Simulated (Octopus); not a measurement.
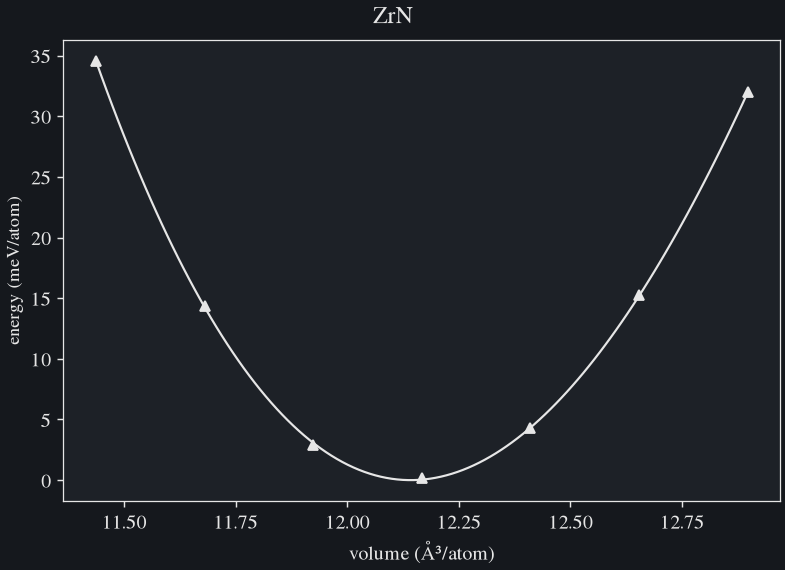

Plotted: energy against volume for ZrN, space group Fm-3m (No. 225).

Cell as given: a = 3.253 Å, b = 3.253 Å, c = 3.253 Å, α = 60.00°, β = 60.00°, γ = 60.00°; 2 atoms.

Calculation (Octopus 16.4): DFT on a real-space grid with pseudopotentials, no spin polarisation; energies at scaled volumes of the given cell, shape and fractions fixed, counted from the fit's minimum, third-order Birch-Murnaghan fit. Level: PBE.

```json
{"setting": "k mesh", "value": "10×10×10"}
{"setting": "occupations", "value": "Fermi–Dirac"}
{"setting": "smearing width", "value": "0.05 eV"}
{"setting": "potentials", "value": "pseudodojo_pbe"}
{"setting": "program settings", "value": "grid points 25,25,25"}
```

Question: Give the fitted equation-of-state parameters.

Answer: A third-order Birch–Murnaghan fit gives V0 = 12.14 Å³/atom, B0 = 243 GPa and B′ = 4.4.

Run times: 8 timed runs behind this (PBE equation of state; inputs of 2 atoms) took 3.7 to 28 min of wall time each (median 4 min), on one thread of Arm Neoverse V2. The hosts were shared with other jobs.
